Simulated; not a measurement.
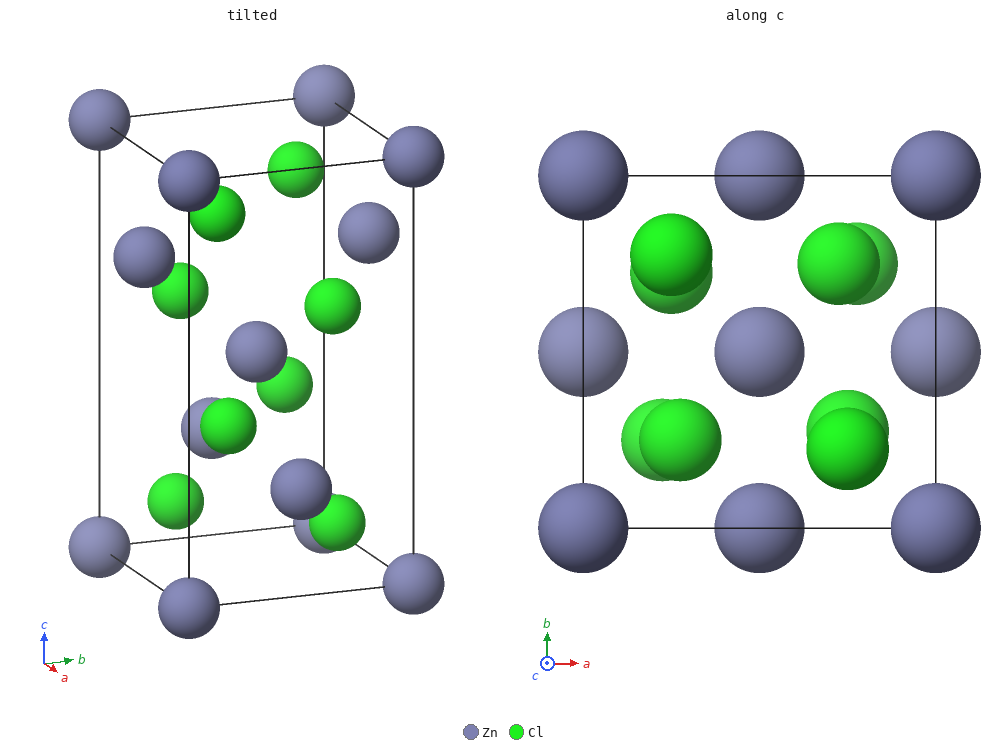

The crystal in a spheres-only representation, seen slightly off an axis and along the c axis. Lines trace the edges of the conventional unit cell.

ZnCl2, space group I-42d (No. 122), a = 5.603 Å, b = 5.603 Å, c = 10.291 Å, α = 90.00°, β = 90.00°, γ = 90.00°. The cell started as a structure based on an entry of the Crystallography Open Database. The cell was then strained or its atoms displaced on purpose. It went into a calculation with the program.

This one geometry was computed with an electronic-structure code (DFT, plane waves, PAW) at three levels of theory: PBE, HSE06 and r2SCAN. It was relaxed with r2SCAN and then strained.

> Which level gives the highest pressure at this volume, and what does that say about its equilibrium volume?

Highest: PBE (1.2 GPa), which points to the largest equilibrium volume. Lowest, with the smallest volume: r2SCAN (-0.4 GPa). Levels within 0.5 GPa of each other can't be told apart.

> How does the band gap change with the level of theory?

PBE: a gap of 4.15 eV, direct; r2SCAN: a gap of 4.76 eV, direct; HSE06: a gap of 5.68 eV, direct.

> Collect the results in a table.

| level | cutoff (eV) | k-mesh of the run's cell | gap (eV) | pressure (GPa) |
| --- | --- | --- | --- | --- |
| PBE | 420 | 6×6×6 | 4.15 | 1.2 |
| HSE06 | 420 | 4×4×4 | 5.68 | 0.6 |
| r2SCAN | 500 | 6×6×6 | 4.76 | -0.4 |

Gaps are taken on the k-mesh, the band path or extra points of each run.

Wall times with 6 atoms in the input: PBE single point, 3.7 s; r2SCAN single point, 8.6 s; HSE06 single point, 94 s. They ran on 4 threads of Arm Neoverse V2. Launch command: `dft run input.yaml --threads 4 --pin off --max-ram 4608MiB --backend cpu --events-out ev --progress --plain --runs-dir out`. The times give a sense of scale, and aren't a controlled comparison. The hosts were shared, so the times are rough. The program was a development build.
